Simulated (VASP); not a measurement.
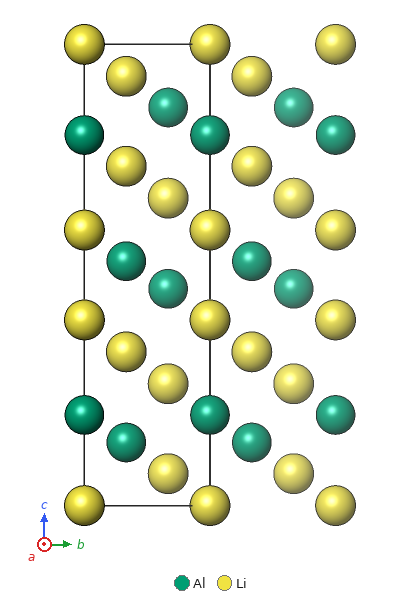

Projection along an edge of the hexagonal mesh, stacking direction c upwards. Every atom sits on one of the three columns of the mesh; call them A, B, C in the order in which they first turn up. The sequence starts with the first layer at or above the cell's origin.

System Li₃Al₂; source of the atomic positions: coordinates from a relaxation with VASP Kohn-Sham DFT of a periodic cell, r2SCAN, VASP PAW PBE potentials, recommended in VASP 6.6.1.

### List the layers of one repeat.

Li(A) – Li(B) – Al(C) – Al(A) – Li(B) – Li(C) – Li(A) – Al(B) – Al(C) – Li(A) – Li(B) – Li(C) – Al(A) – Al(B) – Li(C) (15 layers in 14.10 Å).

Heights of the layers:

```
layer  atoms (column)  height (Å)  to next (Å)
    1           Li(A)        0.00         0.98
    2           Li(B)        0.98         0.95
    3           Al(C)        1.93         0.84
    4           Al(A)        2.77         0.95
    5           Li(B)        3.73         0.98
    6           Li(C)        4.70         0.98
    7           Li(A)        5.68         0.95
    8           Al(B)        6.63         0.84
    9           Al(C)        7.47         0.95
   10           Li(A)        8.43         0.98
   11           Li(B)        9.40         0.98
   12           Li(C)       10.38         0.95
   13           Al(A)       11.33         0.84
   14           Al(B)       12.17         0.95
   15           Li(C)       13.13         0.98
```

Run time: the r2SCAN cell relaxation behind this (5 atoms in its input) took 40 min on one MPI rank of AMD EPYC 7R43 (Zen 3). Command: `mpirun -np 1 vasp_std > vasp.out`. The host was shared, so the time is rough.
